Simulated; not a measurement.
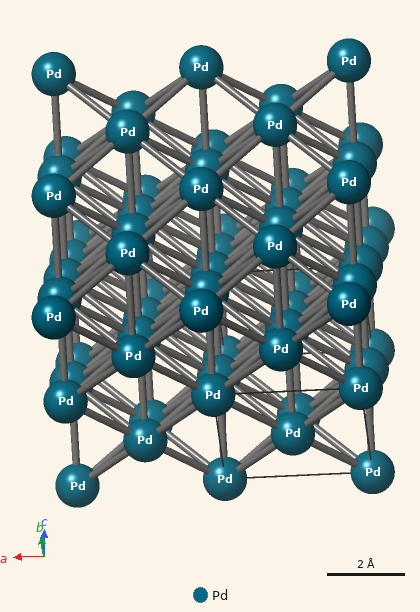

This is a symmetric starting cell of Pd. A ball-and-stick model of the conventional cell (4 times the calculation's cell), repeated 2 × 2 × 2 with one cell outlined, seen from a free direction. Lengths and directions refer to the drawn axes.

All numbers below come from an electronic-structure code, DFT PBEsol, scalar-relativistic, plane waves, PAW. Set-up: plane-wave cutoff 420 eV; k-point mesh 18 × 18 × 18; occupations gaussian; smearing width 0.1 eV; no spin polarisation.

The variant: All lengths are scaled by +2.0 % (volume +6.2 %), the atoms keeping their fractional coordinates. No relaxation follows. The starting cell wasn't computed here and needn't be at equilibrium, so pressure and forces aren't due to the change alone.

Q: What is the effect?

A: The pressure is −12.0 GPa (not all of it need come from the change, since the unchanged cell can be under pressure at this level too). All forces vanish by symmetry. Some distances before and after: Pd–Pd 2.751 → 2.806 Å. The space group stays Fm-3m (No. 225).

Drawn alike, the variant:

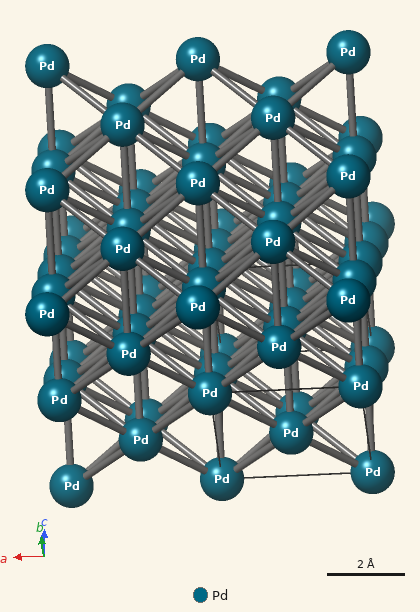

The PBEsol single point behind this took 6 s (wall time) on one thread (processor not recorded). Launch command: `dft run input.yaml --threads 1 --pin off --max-ram 1331MiB --backend cpu --events-out ev --progress --plain --runs-dir out`. The program was a development build.
